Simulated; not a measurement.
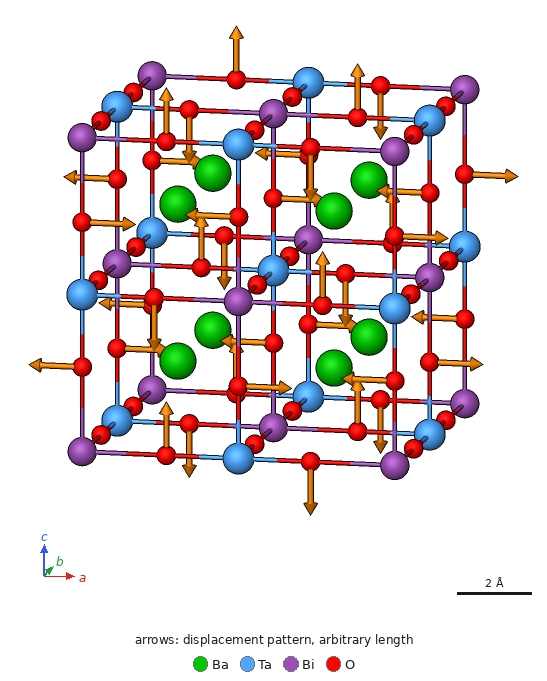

The lowest optical mode of crystalline Ba2TaBiO6, space group Fm-3m (No. 225), at the zone centre. Displacements are drawn as orange arrows; their common scale and sign are arbitrary. Style: ball-and-stick. Shown: the conventional cell (4 times the calculation's cell), slightly off an axis. Lengths and directions refer to the drawn axes. Only the shorter bonds are drawn.

The calculation used an electronic-structure code, DFT PBE, scalar-relativistic, plane waves, PAW.

The input:
```yaml
crystal:
  lattice:
    - [0.0, 4.3364469973, 4.3364469973]
    - [4.3364469973, 0.0, 4.3364469973]
    - [4.3364469973, 4.3364469973, 0.0]
  atoms:
    - { symbol: Ba, position: [0.25, 0.25, 0.25] }
    - { symbol: Ba, position: [0.75, 0.75, 0.75] }
    - { symbol: Ta, position: [0.5, 0.5, 0.5] }
    - { symbol: Bi, position: [0.0, 0.0, 0.0] }
    - { symbol: O, position: [0.2693195789, 0.7306804211, 0.7306804211] }
    - { symbol: O, position: [0.7306804211, 0.7306804211, 0.2693195789] }
    - { symbol: O, position: [0.7306804211, 0.2693195789, 0.7306804211] }
    - { symbol: O, position: [0.7306804211, 0.2693195789, 0.2693195789] }
    - { symbol: O, position: [0.2693195789, 0.2693195789, 0.7306804211] }
    - { symbol: O, position: [0.2693195789, 0.7306804211, 0.2693195789] }
basis:
  ecutwfc: 420
kpoints:
  mp_grid: { grid: [6, 6, 6] }
hamiltonian:
  xc: pbe
scf:
  occupations: { method: gaussian, width: 0.05 }
output:
  eigenvalues: true
phonons:
  method: fd
  supercell: [1, 1, 1]
  amplitude: 0.02
  eigenvectors: true
  dielectric: false
```

Launched with:
```bash
dft run input.yaml --threads 2 --pin off --max-ram 5120MiB --backend cpu --events-out ev --progress --plain --runs-dir out
```

Frequencies are those without the non-analytic (LO–TO) term.

Is this crystal at a minimum with respect to the drawn distortion?

No. This is the T₁g mode (triply degenerate; one member of the set is drawn) at 16.4i meV, the lowest optical level, silent by symmetry (neither infrared- nor Raman-active). The Ba and Ta and Bi atoms stay at rest; atoms of one kind move against one another, with no net shift of their sublattice. The frequency is imaginary, so the structure is unstable against this distortion. Freezing in the drawn pattern lowers the space group from Fm-3m to I4/m (No. 87). In all, 2 levels are unstable: T₁g 132i cm⁻¹, T₁u 31i cm⁻¹.

Time and hardware: the PBE phonon run behind this took 1.9 min of wall time on 2 threads of Arm Neoverse V1, with a peak memory of 0.77 GiB. The host was shared, and the program was a development build.
